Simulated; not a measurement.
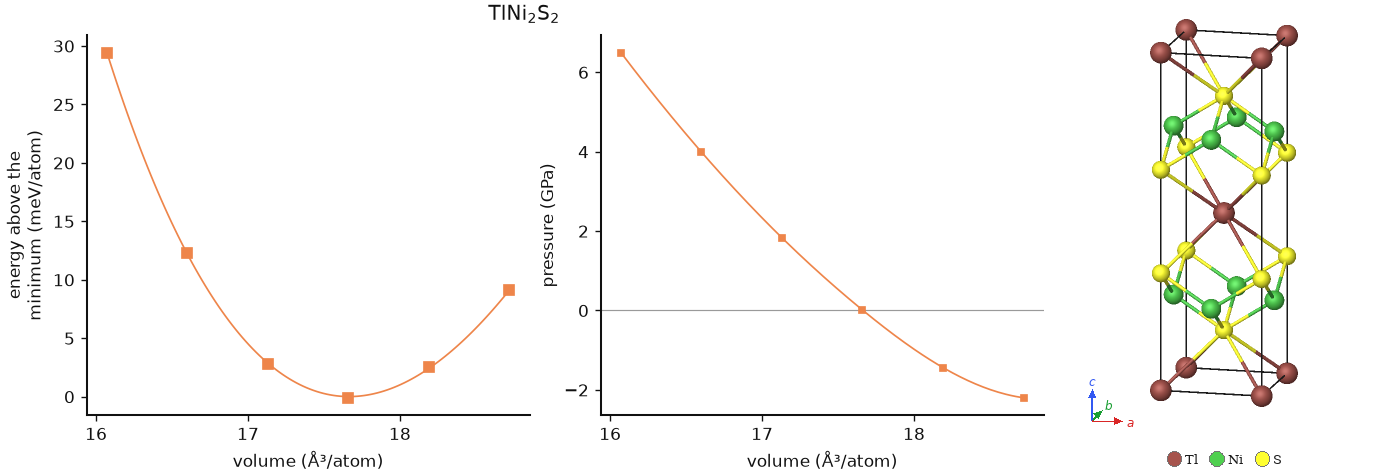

The picture above shows the energy above the minimum and pressure against volume for TlNi₂S₂, space group I4/mmm (No. 139). The conventional cell is drawn beside the plot.

Cell as given: a = 6.803 Å, b = 6.803 Å, c = 6.803 Å, α = 147.96°, β = 147.96°, γ = 45.95°; 5 atoms.

Calculation: third-order Birch-Murnaghan fit to density functional energies at scaled volumes of the given relaxed cell, shape and atoms relaxed at each volume (as far as symmetry leaves them free); energies count from the fitted minimum; plane waves with PAW datasets, Γ-centred k mesh. Level: PBE with D3(BJ), no spin polarisation.

wave cutoff 420 eV; k mesh 14×14×14; occupations Gaussian; smearing width 0.1 eV.

### What equilibrium volume and bulk modulus follow from the curve?

A third-order Birch–Murnaghan fit gives V0 = 17.67 Å³/atom, B0 = 52.9 GPa and B′ = 5.8.

### What does the pressure do across the range?

It falls from 6.49 GPa at volume 16.072 Å³/atom to −2.20 GPa at 18.721 Å³/atom, and changes sign near 17.66 Å³/atom.

### Is there a gap?

No, the levels on the k mesh show a metal at every point.

Limits of the calculation: no spin polarisation, a magnetic state may lie lower.

Wall time of the runs with 5 atoms in the input, where recorded: PBE+D3(BJ) cell relaxation, 2.9 min; PBE+D3(BJ) fixed-volume relaxation (5 runs), 3 to 3.8 min each. They ran on one thread of Arm Neoverse V1. Each time covers all that its run computed. The hosts were shared, so the times are rough. The program was a development build.
